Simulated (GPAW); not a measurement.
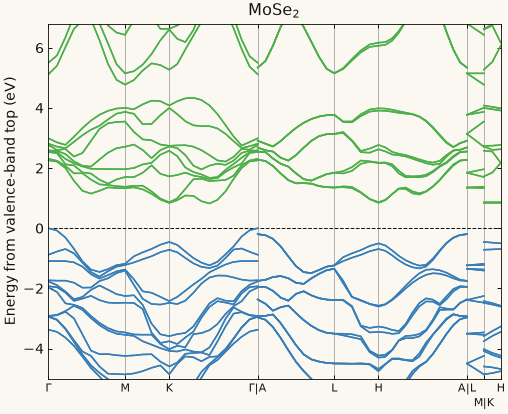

Band structure of MoSe₂, space group P6_3/mmc, 6 atoms in the cell (a = 3.288 Å, c = 12.900 Å (hexagonal axes)). Level of theory: PBEint, PAW data sets generated in the run's folder for this functional, spin-orbit coupling, no magnetisation, 6×6×2 k mesh, 600 eV cutoff, Fermi-Dirac smearing of 0.05 eV; code GPAW. Energies are counted from the top of the valence band.

A semiconductor. The gap along this path is 0.82 eV and indirect, from the valence-band top at Γ to the conduction-band bottom between K and Γ; the smallest direct gap is 1.30 eV, at K. At K the lowest conduction band lies only 0.02 eV higher. The top valence band spans 1.5 eV and the lowest conduction band 1.5 eV. The direct gaps are 2.26 eV at Γ, 2.59 eV at L and 1.30 eV at K.

The k mesh is coarse. Spin-orbit coupling was added after a scalar SCF, so levels and gaps hold it while energy, forces, pressure and moments don't. This program's spin-orbit splittings come out too wide for heavy elements. The cell's inner coordinates are idealised or old. LDA, GGA and most meta-GGA functionals understate gaps. The cell is at 4 GPa in this functional.

Cost: the PBEint band structure with spin-orbit coupling behind this (6 atoms in its input) took 4.2 min of wall time on one thread of Arm Neoverse V1. The host was shared with other jobs, which can slow a run.
